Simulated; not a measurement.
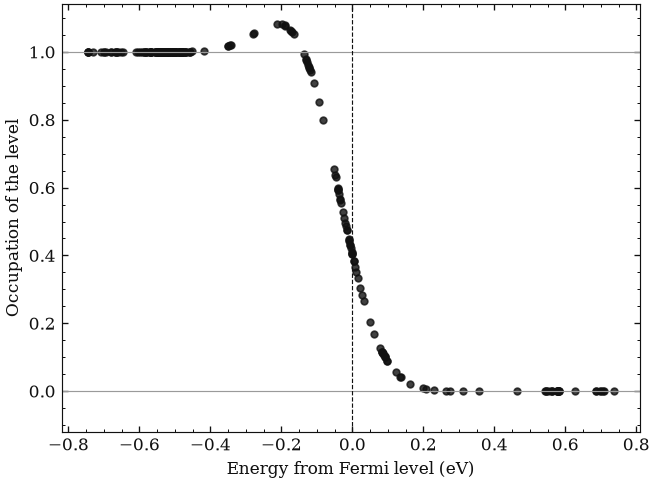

Occupations of the one-electron levels of the k mesh against their energy, from a run on HoAg, space group Pm-3m, 2 atoms in the cell, with the program.

### Which smearing scheme was used (Fermi-Dirac, Gaussian, Methfessel-Paxton or cold), and about what width?

cold (Marzari-Vanderbilt) smearing with a width of 0.15 eV. The occupations overshoot 1 below the Fermi level (up to 1.08) but never turn negative, and they are not symmetric about it.

Timing: the run behind this (2 atoms in its input) took 2.8 min (wall time) on one thread of Intel Xeon Platinum 8259CL (Skylake/Cascade Lake). The host was shared, and the program was a development build.
